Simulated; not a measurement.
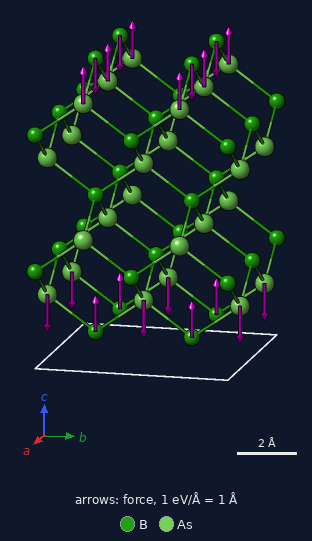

Starting geometry of a slab of composition B$_{5}$As$_{4}$ (cut from the F-43m phase) with the computed forces as purple arrows. Style: ball-and-stick. Shown: the 2 × 2 repeat of the cell, outlined in the plane, without the vacuum, slightly off an axis.

Case: (1 0 0) slab, atoms relaxed. The slab is the (1 0 0) face of BAs.

Theory: DFT PBEsol, scalar-relativistic, plane waves, PAW. Set-up: plane-wave cutoff 420 eV; k-point mesh 8 × 8 × 1; occupations gaussian; smearing width 0.05 eV; no spin polarisation; dipole correction; atoms relaxed in a fixed cell; force threshold 0.02 eV/Å; at most 60 steps.

> What follows when this structure is relaxed?

It isn't relaxed: the largest force vector, on As atoms, is 1.35 eV/Å. The final displacements follow the starting forces only in part (cosine between the two patterns 0.81). The largest moves relative to the structure's centre, 0.15 Å, are those of B atoms. Largest moves by element: B 0.15 Å, As 0.03 Å. The cell doesn't change. Near-neighbour distances that change, for instance: As–B 2.065 → 1.968 Å, As–B 2.065 → 2.086 Å, As–B 2.065 → 2.056 Å. Bond angles that change, for instance: As–B–As 109.5° → 117.8°, B–As–B 109.5° → 117.8°. After 3 accepted moves (4 points after the start) the energy has fallen by 0.244 eV per cell of the calculation. The largest force component goes from 1.4 to 0.01 eV/Å. 1 step only repeated the SCF at the same geometry. The run took 5.8 min on 1 thread of Intel(R) Xeon(R) Processor @ 2.50GHz (Skylake/Cascade Lake) (shared host), peak memory 0.6 GiB.
